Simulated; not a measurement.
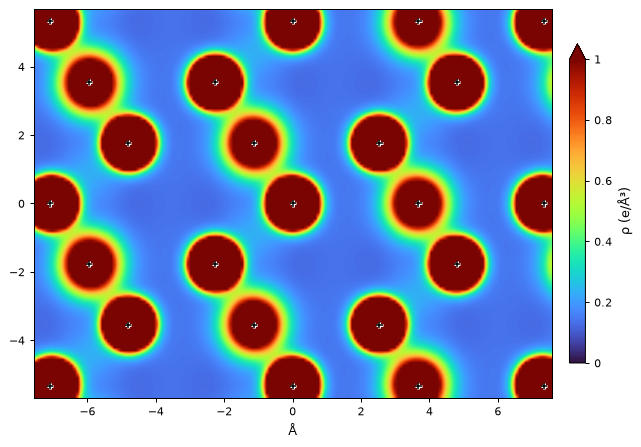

The valence electron density on a plane through atoms (crosses mark nuclei in the plane).

Level of theory: DFT r2SCAN, scalar-relativistic, plane waves, PAW.

Candidates:
A. Ti$_{2}$C, a = 3.08 Å, b = 3.08 Å, c = 14.44 Å, α = 90.00°, β = 90.00°, γ = 120.00°. Space group R-3m; a cell that goes back to a database of computed crystals (as listed there, or changed since), not necessarily the ambient phase; computed without spin polarisation.
B. WSe, a = 5.68 Å, b = 5.68 Å, c = 5.68 Å, α = 90.00°, β = 90.00°, γ = 90.00°. Space group F-43m; started from the zinc blende prototype, which need not be the ambient phase; computed pressure about −4 GPa in this cell.

**Which system is this?**

Candidate A: Ti$_{2}$C on the (110) plane of the conventional cell, which holds Ti and C. Ti–C (2.11 Å): ρ is about 0.55 e/Å³ halfway. Ti–Ti (2.89 Å): the density is about 0.23 e/Å³ at the midpoint.

Timing: of two timed runs behind this (r2SCAN single point; inputs of 2 to 3 atoms), the shorter needed 17 s of wall time and the longer 70 s, on one thread of Arm Neoverse V1. The hosts were shared, and the program was a development build.
